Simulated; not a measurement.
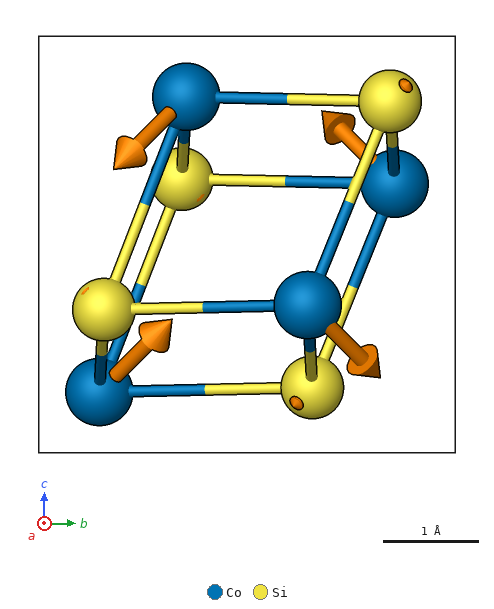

One vibrational mode of a crystal of CoSi at the zone centre. The orange arrows are the displacements of the atoms (eigenvector over the root of the mass), of arbitrary overall length and sign. The picture is a ball-and-stick view of the cell of the calculation, seen along the a axis.

Computed with DFT PBEsol, scalar-relativistic, plane waves, PAW.

The input:
```yaml
crystal:
  lattice:
    - [4.3858255181, 0.0, 0.0]
    - [0.0, 4.3858255181, 0.0]
    - [0.0, 0.0, 4.3858255181]
  atoms:
    - { symbol: Co, position: [0.1456446764, 0.1456446764, 0.1456446764] }
    - { symbol: Co, position: [0.3543553236, 0.8543553236, 0.6456446764] }
    - { symbol: Co, position: [0.6456446764, 0.3543553236, 0.8543553236] }
    - { symbol: Co, position: [0.8543553236, 0.6456446764, 0.3543553236] }
    - { symbol: Si, position: [0.84332885, 0.84332885, 0.84332885] }
    - { symbol: Si, position: [0.65667115, 0.15667115, 0.34332885] }
    - { symbol: Si, position: [0.34332885, 0.65667115, 0.15667115] }
    - { symbol: Si, position: [0.15667115, 0.34332885, 0.65667115] }
basis:
  ecutwfc: 420
kpoints:
  mp_grid: { grid: [10, 10, 10] }
hamiltonian:
  xc: pbesol
scf:
  occupations: { method: gaussian, width: 0.15 }
output:
  eigenvalues: true
phonons:
  method: fd
  supercell: [1, 1, 1]
  amplitude: 0.02
  eigenvectors: true
  dielectric: false
```

Launched with:
```bash
dft run input.yaml --threads 2 --pin off --max-ram 5120MiB --backend cpu --events-out ev --progress --plain --runs-dir out
```

Give the symmetry, activity and frequency of this mode.

Answer. This is the A mode at 200 cm⁻¹, the lowest optical level, Raman-active by symmetry. Atoms of one kind move against one another, with no net shift of any sublattice; it stretches short Co–Si bonds (2.30 Å).

Limits of the set-up: an element that often carries a moment was run without spin polarisation.

Time and hardware: the PBEsol phonon run behind this needed 7.4 min of wall time on 2 threads of Arm Neoverse V2, with a peak memory of 1.7 GiB. The host was shared, so the time is rough. The program was a development build.
